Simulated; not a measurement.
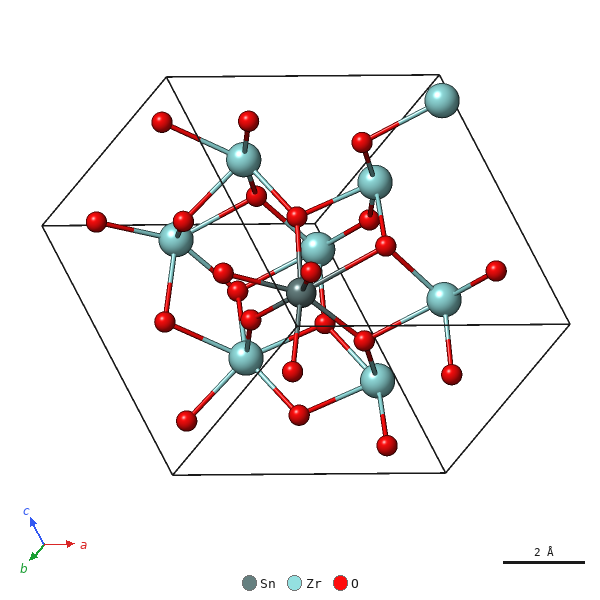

Structure drawing (ball-and-stick), viewed from a general direction. The edges of the supercell are marked. The host is ZrO2, in a cell of 24 sites, and the cell is neutral.

Question: Which defect is modelled here, and what are its neighbours?

Answer: Tin on a zirconium site (a substitutional impurity). It is bonded to seven O at about 2.1 to 2.4 Å. Not all metal-metal contacts are counted.

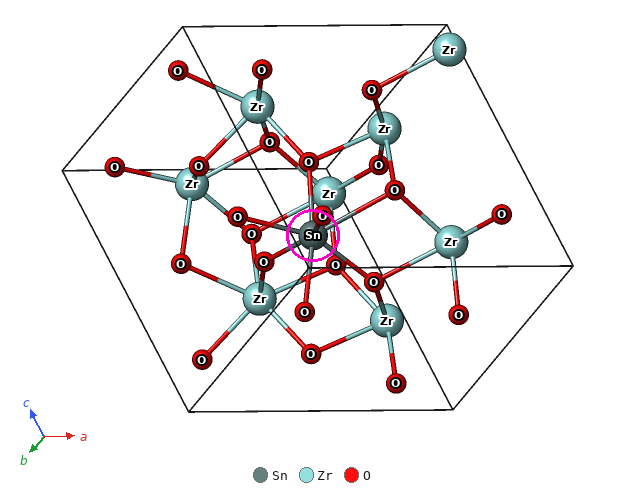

The same cell with a ring at the defect's site.

The atoms were relaxed in the host's cell with DFT PBE, scalar-relativistic, plane waves, PAW.

Time and hardware: the PBE relaxation behind this (24 atoms in its input) took 19 s of wall time on 8 threads of Arm Neoverse V2, with a peak memory of 0.9 GiB. The machine was shared, so the time is rough. The program was a development build.
